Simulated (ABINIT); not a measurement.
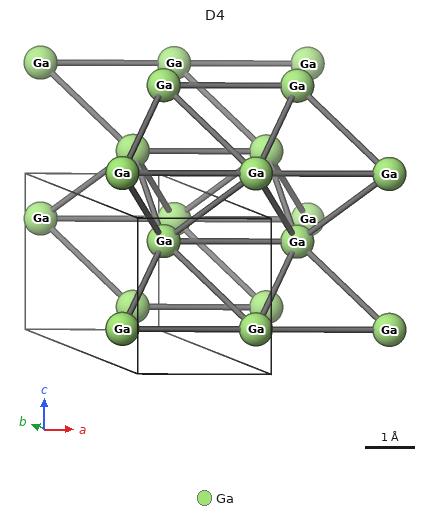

A crystal of Ga (set up in C2/c), relaxed (cell and atoms) with several dispersion corrections. The picture shows the result with D4. A ball-and-stick model of the conventional cell (2 times the calculation's cell), repeated 2 × 1 × 2 with one cell outlined, seen slightly off an axis. Lengths and directions refer to the drawn axes.

Computed with ABINIT 10.8.3: PBE, JTH PAW PBE v2.0. Settings: plane-wave cutoff 462.6 eV; k-point mesh 6 × 6 × 5; occupations fermi-dirac; smearing width 0.05 eV; optimiser BFGS; force threshold 0.05 eV/Å; no spin polarisation.

| dispersion correction | volume (Å³/atom) | a (Å) | b (Å) | c (Å) |
| --- | --- | --- | --- | --- |
| D4 | 17.987 | 2.903 | 7.628 | 3.252 |
| D3(BJ) | ? | ? | ? | ? |
| none | 19.289 | 2.983 | 7.795 | 3.319 |
| D3 | 18.788 | 2.962 | 7.728 | 3.284 |

**Fill in the missing row.**

With D3(BJ) the volume falls between D4 (17.987) and D3 (18.788). The calculation gives 18.284 Å³/atom (a = 2.927 Å, b = 7.661 Å, c = 3.262 Å). In order of volume: D4 < D3(BJ) < D3 < none; the spread is 7.2 %.

Each member starts from this one structure; whether another phase lies lower wasn't checked.

Limits of the set-up: the k-point mesh is coarse for a cell with partly filled bands.

Wall time of the runs with 2 atoms in the input: PBE+D3(BJ) cell relaxation, 2.6 min; PBE+D3 cell relaxation, 2.7 min; PBE cell relaxation, 3 min; PBE+D4 cell relaxation, 3.1 min. They ran on one thread of Arm Neoverse V1. Each time covers all that its run computed. The hosts were shared, so the times are rough.
